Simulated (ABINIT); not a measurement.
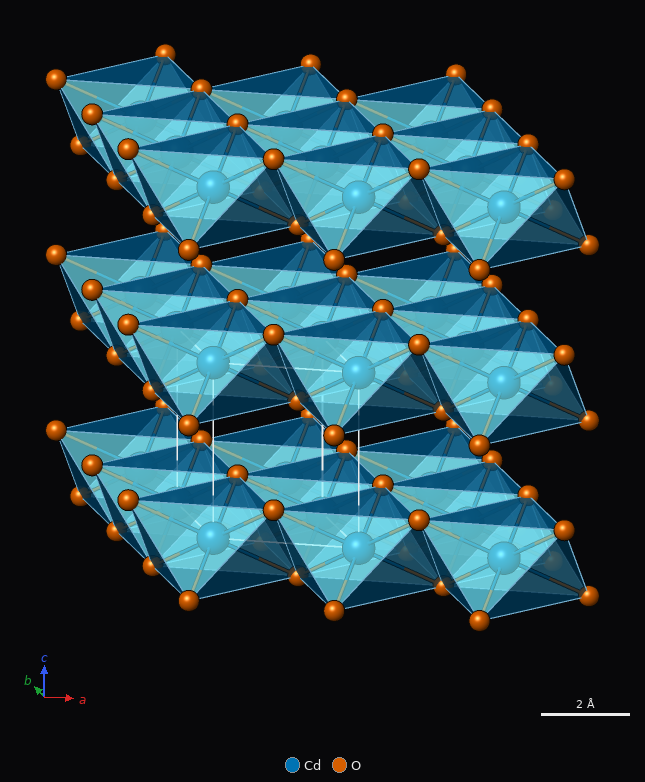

The structure as given in the input (polyhedral view of the cell of the calculation, repeated 2 × 2 × 2, seen slightly off an axis; polyhedra are completed across the faces of the cell).

Run report: CdO2, geometry relaxation (part 1 of 3)

System: CdO2 (P-3m1, 3 atoms in the cell).
Method: Kohn-Sham DFT of a periodic cell, LDA, JTH PAW LDA v2.0 (ABINIT 10.8.3).

The structure derives from a Materials Project entry. The run did not end well.

The input
```
# Pseudopotentials
pp_dirpath "./"
pseudos "Cd.LDA_PW-JTH.xml, O.LDA_PW-JTH.xml"

# Structure
acell 3*1.0 Angstrom
rprim
     3.4762295762     0.0000000000     0.0000000000
    -1.7381147881     3.0105031223     0.0000000000
     0.0000000000     0.0000000000     4.1480760000
ntypat 2
znucl 48 8
natom 3
typat 1 2 2
xred
     0.0000000000     0.0000000000     0.0000000000
     0.3333333333     0.6666666667     0.2442190000
     0.6666666667     0.3333333333     0.7557810000
chkprim 0
chksymtnons 0
tolsym 1.0e-6

# Plane-wave basis
ecut 23.0
pawecutdg 45.0

# k points
kptopt 1
ngkpt 9 9 7
nshiftk 1
shiftk 0.0 0.0 0.0

# Exchange and correlation
ixc 7

# Bands and occupations
nband 16
occopt 3
tsmear 0.00183747

# SCF cycle
nstep 100
tolvrs 1.0e-9

# Output
iomode 3
prtwf 0
prtden 0
prteig 0
prtebands 0
enunit 2

# Relaxation
ionmov 2
ntime 60
tolmxf 5.0e-5
optcell 2
dilatmx 1.08
ecutsm 0.5
```

Launch command:
```bash
abinit run.abi > log 2>&1
```

Output
```
.Version 10.8.3 of ABINIT
 Symmetries : space group P-3 m 1 (#164); Bravais hP (primitive hexag.)
================================================================================
 Values of the parameters that define the memory need of the present run
     intxc =       0    ionmov =       2      iscf =      17    lmnmax =      18
     lnmax =       6     mgfft =      40  mpssoang =       3    mqgrid =    3001
     natom =       3  nloc_mem =       2    nspden =       1   nspinor =       1
    nsppol =       1      nsym =      12    n1xccc =       1    ntypat =       2
    occopt =       3   xclevel =       1
       mpw =        1974          nfft =       40960          nkpt =          69
 PAW method is used; the additional fine FFT grid is defined by:
   mgfftf=        54    nfftf =    109350
================================================================================
================================================================================

--------------------------------------------------------------------------------
------------- Echo of variables that govern the present computation ------------
--------------------------------------------------------------------------------
 -outvars: echo values of preprocessed input variables --------
            acell      1.8897261259E+00  1.8897261259E+00  1.8897261259E+00 Bohr
              amu      1.12411000E+02  1.59994000E+01
          chkprim           0
      chksymtnons           0
          dilatmx      1.08000000E+00
             ecut      2.30000000E+01 Hartree
           ecutsm      5.00000000E-01 Hartree
           enunit           2
           ionmov           2
                       outvar_i_n : Printing only first  50 k-points.
              ixc           7
                       outvar_i_n : Printing only first  50 k-points.
         kptrlatt        9    0    0      0    9    0      0    0    7
          kptrlen      5.48710931E+01
            natom           3
            nband          16
            ngfft          32      32      40
          ngfftdg          45      45      54
             nkpt          69
            nstep         100
             nsym          12
            ntime          60
           ntypat           2
                       prtocc : prtvol=0, do not print more k-points.
           occopt           3
          optcell           2
        pawecutdg      4.50000000E+01 Hartree
           prtden           0
        prtebands           0
           prteig           0
            prtwf           0
            rprim      3.4762295762E+00  0.0000000000E+00  0.0000000000E+00
                      -1.7381147881E+00  3.0105031223E+00  0.0000000000E+00
                       0.0000000000E+00  0.0000000000E+00  4.1480760000E+00
          spgroup         164
           tolsym      1.00000000E-06
           tolvrs      1.00000000E-09
           tsmear      1.83747000E-03 Hartree
            typat      1  2  2
           useylm           1
                       outvars : Printing only first  50 k-points.
           xangst      0.0000000000E+00  0.0000000000E+00  0.0000000000E+00
                      -6.4323168573E-17  2.0070020815E+00  1.0130389726E+00
                       1.7381147881E+00  1.0035010408E+00  3.1350370274E+00
            xcart      0.0000000000E+00  0.0000000000E+00  0.0000000000E+00
                      -1.2155317215E-16  3.7926842682E+00  1.9143662132E+00
                       3.2845609249E+00  1.8963421341E+00  5.9243613763E+00
             xred      0.0000000000E+00  0.0000000000E+00  0.0000000000E+00
                       3.3333333333E-01  6.6666666667E-01  2.4421900000E-01
                       6.6666666667E-01  3.3333333333E-01  7.5578100000E-01
            znucl       48.00000    8.00000

================================================================================

 chkinp: Checking input parameters for consistency.

================================================================================
== DATASET  1 ==================================================================

--- !DatasetInfo
iteration_state: {dtset: 1, }
dimensions: {natom: 3, nkpt: 69, mband: 16, nsppol: 1, nspinor: 1, nspden: 1, mpw: 1974, }
cutoff_energies: {ecut:  23.0, pawecutdg:  45.0, }
electrons: {nelect:   2.40000000E+01, charge:   0.00000000E+00, occopt:   3.00000000E+00, tsmear:   1.83747000E-03, }
meta: {optdriver: 0, ionmov: 2, optcell: 2, iscf: 17, paral_kgb: 0, }
...

 Exchange-correlation functional for the present dataset will be:
  LDA: Perdew-Wang 92 LSD fit to Ceperley-Alder data - ixc=7
  J.P.Perdew and Y.Wang, PRB 45, 13244 (1992)

 Real(R)+Recip(G) space primitive vectors, cartesian coordinates (Bohr,Bohr^-1):
 R(1)=  6.5691218  0.0000000  0.0000000  G(1)=  0.1522273  0.0878885  0.0000000
 R(2)= -3.2845609  5.6890264  0.0000000  G(2)=  0.0000000  0.1757770  0.0000000
 R(3)=  0.0000000  0.0000000  7.8387276  G(3)=  0.0000000  0.0000000  0.1275717
 Unit cell volume ucvol=  2.9294820E+02 bohr^3
 Angles (23,13,12)=  9.00000000E+01  9.00000000E+01  1.20000000E+02 degrees

 Coarse grid specifications (used for wave-functions):

 getcut: wavevector=  0.0000  0.0000  0.0000  ngfft=  32  32  40
         ecut(hartree)=     26.827   => boxcut(ratio)=   2.08925

 Fine grid specifications (used for densities):

 getcut: wavevector=  0.0000  0.0000  0.0000  ngfft=  45  45  54
         ecut(hartree)=     52.488   => boxcut(ratio)=   2.05376

--- Pseudopotential description ------------------------------------------------
- pspini: atom type   1  psp file is ./Cd.LDA_PW-JTH.xml
 Pseudopotential format is: paw10
 basis_size (lnmax)=  6 (lmn_size= 18), orbitals=   0   0   1   1   2   2
 Spheres core radius: rc_sph= 2.50233826
 Shapefunction is BESSEL type: shapef(r,l)=aa(1,l)*jl(q(1,l)*r)+aa(2,l)*jl(q(2,l)*r)
 Radius for shape functions =  2.31074885
 Compensation charge density is not taken into account in XC energy/potential

- pspini: atom type   2  psp file is ./O.LDA_PW-JTH.xml
 Pseudopotential format is: paw10
 basis_size (lnmax)=  4 (lmn_size=  8), orbitals=   0   0   1   1
 Spheres core radius: rc_sph= 1.41465230
 Shapefunction is SIN type: shapef(r)=[sin(pi*r/rshp)/(pi*r/rshp)]**2
 Radius for shape functions =  1.20231231
 Compensation charge density is not taken into account in XC energy/potential

   8.13899125E+02                                ecore*ucvol(ha*bohr**3)
--------------------------------------------------------------------------------

================================================================================

=== [ionmov= 2] Broyden-Fletcher-Goldfarb-Shanno method (forces)
================================================================================

--- Iteration: ( 1/60) Internal Cycle: (1/1)
--------------------------------------------------------------------------------

---SELF-CONSISTENT-FIELD CONVERGENCE--------------------------------------------

--- !BeginCycle
iteration_state: {dtset: 1, itime: 1, icycle: 1, }
solver: {iscf: 17, nstep: 100, nline: 4, wfoptalg: 10, }
tolerances: {tolvrs: 1.00E-09, }
...

     iter   Etot(hartree)      deltaE(h)  residm     nres2
 ETOT  1  -79.718921372777    -7.972E+01 3.602E-01 2.665E+01
 ETOT  2  -79.840294208828    -1.214E-01 8.244E-02 2.631E+01
 ETOT  3  -79.797714499271     4.258E-02 6.362E-02 1.377E+00
 ETOT  4  -79.797084103039     6.304E-04 1.408E-02 1.595E-01
 ETOT  5  -79.797248239926    -1.641E-04 7.209E-02 2.758E-02
 ETOT  6  -79.797243585897     4.654E-06 1.616E-02 6.814E-04
 ETOT  7  -79.797243993712    -4.078E-07 1.921E-02 2.678E-04
 ETOT  8  -79.797244157636    -1.639E-07 3.527E-02 2.543E-05
 ETOT  9  -79.797244180980    -2.334E-08 1.606E-02 6.405E-06
 ETOT 10  -79.797244191454    -1.047E-08 1.423E-02 4.983E-07
 ETOT 11  -79.797244197416    -5.962E-09 1.221E-02 3.709E-08
 ETOT 12  -79.797244200001    -2.584E-09 1.234E-02 2.774E-09
 ETOT 13  -79.797244201181    -1.181E-09 7.595E-03 9.430E-10

 At SCF step   13       nres2   =  9.43E-10 < tolvrs=  1.00E-09 =>converged.

 Cartesian components of stress tensor (hartree/bohr^3)
  sigma(1 1)=  5.47573035E-04  sigma(3 2)=  0.00000000E+00
  sigma(2 2)=  5.47573035E-04  sigma(3 1)=  0.00000000E+00
  sigma(3 3)=  4.37937785E-04  sigma(2 1)=  0.00000000E+00

--- !ResultsGS
iteration_state: {dtset: 1, itime: 1, icycle: 1, }
comment   : Summary of ground state results
lattice_vectors:
- [  6.5691218,   0.0000000,   0.0000000, ]
- [ -3.2845609,   5.6890264,   0.0000000, ]
- [  0.0000000,   0.0000000,   7.8387276, ]
lattice_lengths: [   6.56912,    6.56912,    7.83873, ]
lattice_angles: [ 90.000,  90.000, 120.000, ] # degrees, (23, 13, 12)
lattice_volume:   2.9294820E+02
convergence: {deltae: -1.181E-09, res2:  9.430E-10, residm:  7.595E-03, diffor: null, }
etotal    :  -7.97972442E+01
entropy   :   0.00000000E+00
fermie    :   6.11320894E-02
cartesian_stress_tensor: # hartree/bohr^3
- [  5.47573035E-04,   0.00000000E+00,   0.00000000E+00, ]
- [  0.00000000E+00,   5.47573035E-04,   0.00000000E+00, ]
- [  0.00000000E+00,   0.00000000E+00,   4.37937785E-04, ]
pressure_GPa:  -1.5035E+01
xred      :
- [  0.0000E+00,   0.0000E+00,   0.0000E+00, Cd]
- [  3.3333E-01,   6.6667E-01,   2.4422E-01,  O]
- [  6.6667E-01,   3.3333E-01,   7.5578E-01,  O]
cartesian_forces: # hartree/bohr
- [  3.27915394E-28,  -6.31073470E-29,  -0.00000000E+00, ]
- [ -9.83746182E-28,   1.07282490E-27,  -9.76311184E-03, ]
- [  6.55830788E-28,  -1.00971755E-27,   9.76311184E-03, ]
force_length_stats: {min:   3.33932692E-28, max:   9.76311184E-03, mean:   6.50874122E-03, }
...

 Integrated electronic density in atomic spheres:
 ------------------------------------------------
 Atom  Sphere_radius  Integrated_density
    1        2.50234         10.41365258
    2        1.41465          4.32995414
    3        1.41465          4.32995414

---OUTPUT-----------------------------------------------------------------------

 Cartesian coordinates (xcart) [bohr]
  0.00000000000000E+00  0.00000000000000E+00  0.00000000000000E+00
 -1.21553172153574E-16  3.79268426822484E+00  1.91436621316815E+00
  3.28456092489924E+00  1.89634213411242E+00  5.92436137628290E+00
 Reduced coordinates (xred)
  0.00000000000000E+00  0.00000000000000E+00  0.00000000000000E+00
  3.33333333333333E-01  6.66666666666667E-01  2.44219000000000E-01
  6.66666666666667E-01  3.33333333333333E-01  7.55781000000000E-01
 Cartesian forces (fcart) [Ha/bohr]; max,rms= 9.76311E-03 4.60238E-03 (free atoms)
  3.27915393834503E-28 -6.31073469688510E-29 -0.00000000000000E+00
 -9.83746181503510E-28  1.07282489847047E-27 -9.76311183524412E-03
  6.55830787669007E-28 -1.00971755150162E-27  9.76311183524412E-03
 Gradient of E wrt nuclear positions in reduced coordinates (gred)
 -2.15411617852351E-27  1.43607745234901E-27 -0.00000000000000E+00
  6.46234853557053E-27 -9.33450344026854E-27  7.65303741018242E-02
 -4.30823235704702E-27  7.89842598791954E-27 -7.65303741018242E-02
 Scale of Primitive Cell (acell) [bohr]
  1.88972612590778E+00  1.88972612590778E+00  1.88972612590778E+00
 Real space primitive translations (rprimd) [bohr]
  6.56912184979848E+00  0.00000000000000E+00  0.00000000000000E+00
 -3.28456092489924E+00  5.68902640233726E+00  0.00000000000000E+00
  0.00000000000000E+00  0.00000000000000E+00  7.83872758945105E+00
 Unitary Cell Volume (ucvol) [Bohr^3]=  2.92948203516885E+02
 Angles (23,13,12)= [degrees]
  9.00000000000000E+01  9.00000000000000E+01  1.20000000000626E+02
 Lengths [Bohr]
  6.56912184979848E+00  6.56912184967408E+00  7.83872758945105E+00
 Stress tensor in cartesian coordinates (strten) [Ha/bohr^3]
  5.47573034671131E-04  0.00000000000000E+00  0.00000000000000E+00
  0.00000000000000E+00  5.47573035177712E-04  0.00000000000000E+00
  0.00000000000000E+00  0.00000000000000E+00  4.37937784960459E-04
 Total energy (etotal) [Ha]= -7.97972442011813E+01

--- Iteration: ( 2/60) Internal Cycle: (1/1)
--------------------------------------------------------------------------------

---SELF-CONSISTENT-FIELD CONVERGENCE--------------------------------------------

--- !BeginCycle
iteration_state: {dtset: 1, itime: 2, icycle: 1, }
solver: {iscf: 17, nstep: 100, nline: 4, wfoptalg: 10, }
tolerances: {tolvrs: 1.00E-09, }
...

     iter   Etot(hartree)      deltaE(h)  residm     nres2
 ETOT  1  -79.831584577491    -7.983E+01 3.285E+03 9.591E+00
 ETOT  2  -79.808170867146     2.341E-02 7.970E+01 2.845E+00
 ETOT  3  -79.804436683123     3.734E-03 3.994E+01 2.460E-01
 ETOT  4  -79.803772502231     6.642E-04 1.715E+01 7.931E-02
 ETOT  5  -79.803589696953     1.828E-04 2.423E+01 1.582E-02
 ETOT  6  -79.803547584569     4.211E-05 6.973E+00 7.810E-04
 ETOT  7  -79.803549155726    -1.571E-06 1.180E+01 8.191E-05
 ETOT  8  -79.803549645259    -4.895E-07 1.907E+00 8.190E-06
 ETOT  9  -79.803549764546    -1.193E-07 4.227E+00 2.097E-06
 ETOT 10  -79.803549801708    -3.716E-08 9.652E-01 5.677E-07
 ETOT 11  -79.803549813079    -1.137E-08 2.294E+00 4.812E-08
 ETOT 12  -79.803549817348    -4.269E-09 7.258E-01 1.273E-08
 ETOT 13  -79.803549818521    -1.173E-09 1.592E+00 1.327E-08
 ETOT 14  -79.803549818937    -4.165E-10 4.116E-01 8.125E-09
 ETOT 15  -79.803549819116    -1.790E-10 7.796E-01 5.774E-09
 ETOT 16  -79.803549819176    -6.020E-11 2.135E-01 8.874E-10

 At SCF step   16       nres2   =  8.87E-10 < tolvrs=  1.00E-09 =>converged.

 Cartesian components of stress tensor (hartree/bohr^3)
  sigma(1 1)=  4.18860688E-04  sigma(3 2)=  0.00000000E+00
  sigma(2 2)=  4.18860688E-04  sigma(3 1)=  0.00000000E+00
  sigma(3 3)=  3.73892936E-04  sigma(2 1)=  0.00000000E+00

--- !ResultsGS
iteration_state: {dtset: 1, itime: 2, icycle: 1, }
comment   : Summary of ground state results
lattice_vectors:
- [  6.4612096,   0.0000000,   0.0000000, ]
- [ -3.2306048,   5.5955717,   0.0000000, ]
- [  0.0000000,   0.0000000,   7.7357413, ]
lattice_lengths: [   6.46121,    6.46121,    7.73574, ]
lattice_angles: [ 90.000,  90.000, 120.000, ] # degrees, (23, 13, 12)
lattice_volume:   2.7967924E+02
convergence: {deltae: -6.020E-11, res2:  8.874E-10, residm:  2.135E-01, diffor: null, }
etotal    :  -7.98035498E+01
entropy   :   0.00000000E+00
fermie    :   7.98112407E-02
cartesian_stress_tensor: # hartree/bohr^3
- [  4.18860688E-04,   0.00000000E+00,   0.00000000E+00, ]
- [  0.00000000E+00,   4.18860688E-04,   0.00000000E+00, ]
- [  0.00000000E+00,   0.00000000E+00,   3.73892936E-04, ]
pressure_GPa:  -1.1882E+01
xred      :
- [  4.4371E-29,  -1.1093E-29,   0.0000E+00, Cd]
- [  3.3333E-01,   6.6667E-01,   2.4297E-01,  O]
- [  6.6667E-01,   3.3333E-01,   7.5703E-01,  O]
cartesian_forces: # hartree/bohr
- [  1.11130696E-28,   6.41613375E-29,  -0.00000000E+00, ]
- [ -2.22261393E-28,  -1.28322675E-28,  -5.03387427E-03, ]
- [  1.11130696E-28,   6.41613375E-29,   5.03387427E-03, ]
force_length_stats: {min:   1.28322675E-28, max:   5.03387427E-03, mean:   3.35591618E-03, }
...

 Integrated electronic density in atomic spheres:
 ------------------------------------------------
 Atom  Sphere_radius  Integrated_density
    1        2.50234         10.47578226
    2        1.41465          4.35007357
    3        1.41465          4.35007357

---OUTPUT-----------------------------------------------------------------------
```
